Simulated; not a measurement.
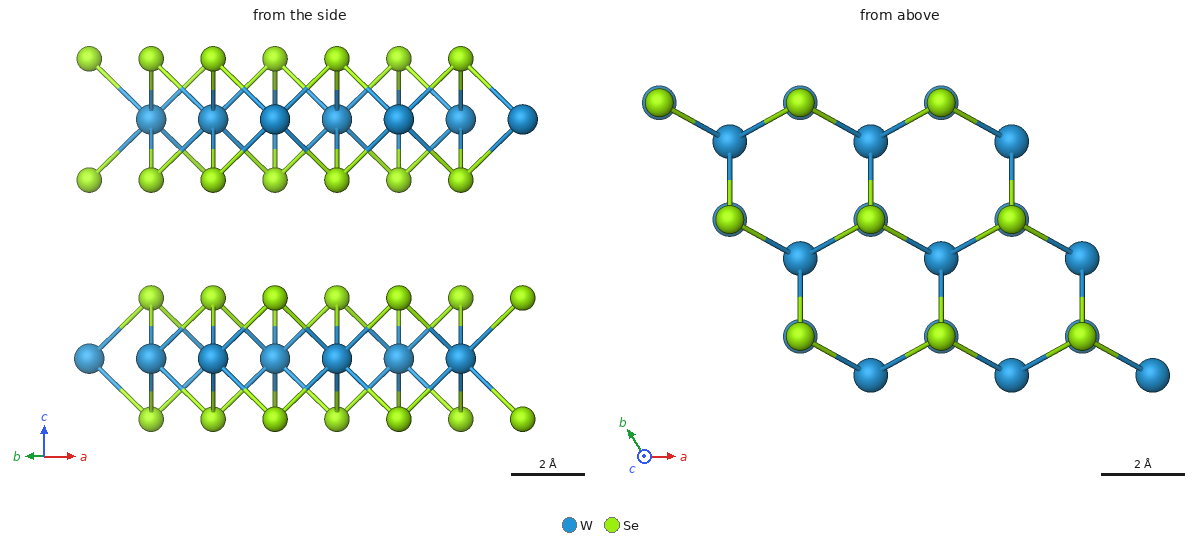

A ball-and-stick picture of a periodic slab, seen from the side and from above. The surface normal points up in side views; the vacuum is left out. 3×3 cells are drawn in the plane, with atoms at the edges repeated.

The cell holds 2 W, 4 Se.

Give the termination of both faces.

The top face ends in Se, the bottom face in Se. The two faces are alike.

Estimate the thickness.

About 10 Å from the lowest to the highest atom.

Give the sequence of planes from the top.

Six planes: Se / W / Se / Se / W / Se.

The structure comes from a structure listed in the Materials Project. The cell was then strained or its atoms displaced on purpose. It was run through an electronic-structure code as a DFT input.

Timing: the PBEsol single point behind this (6 atoms in its input) took 40 s of wall time on one thread of Arm Neoverse V2, with a peak memory of 0.92 GiB. The host was shared, and the program was a development build.
